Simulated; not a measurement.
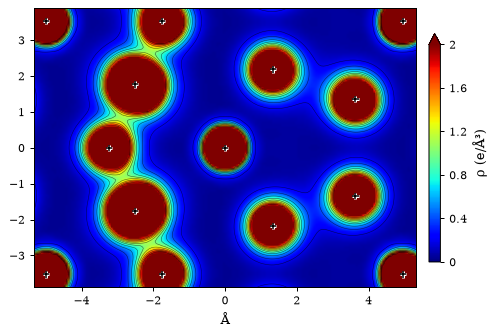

The valence electron density on a plane through atoms (crosses mark nuclei in the plane).

These are results of DFT LDA, scalar-relativistic, plane waves, PAW, not measurements.

Candidates:
A. BaLa₂ZnO₅, a = 6.77 Å, b = 6.77 Å, c = 11.38 Å, α = 90.00°, β = 90.00°, γ = 90.00°. Space group I4/mcm.
B. Ba₂CaTeO₆, a = 8.28 Å, b = 8.28 Å, c = 8.28 Å, α = 90.00°, β = 90.00°, γ = 90.00°. Space group Fm-3m; a structure from a database of computed crystals, not necessarily the ambient phase.
C. NaIrO₃, a = 3.05 Å, b = 9.96 Å, c = 7.06 Å, α = 90.00°, β = 90.00°, γ = 90.00°. Space group Cmcm; a structure from a database of computed crystals, not necessarily the ambient phase; computed without spin polarisation.

**Which system is this?**

Candidate C: NaIrO₃ on the (100) plane of the conventional cell, which holds Na, Ir and O. Ir–O (1.92 Å): the density is about 1.1 e/Å³ at the midpoint. Na–O (2.56 Å): the density is about 0.1 e/Å³ at the midpoint.

Wall time of the runs: LDA single point (18 atoms), 28 s on 4 threads of AMD EPYC 9R45 (Zen 5); LDA cell relaxation (2 runs, 10 atoms), 6.6 to 66 s each on 4 threads of Intel Xeon Platinum 8488C (Sapphire Rapids). This isn't a like-for-like benchmark. The hosts were shared, and the program was a development build.
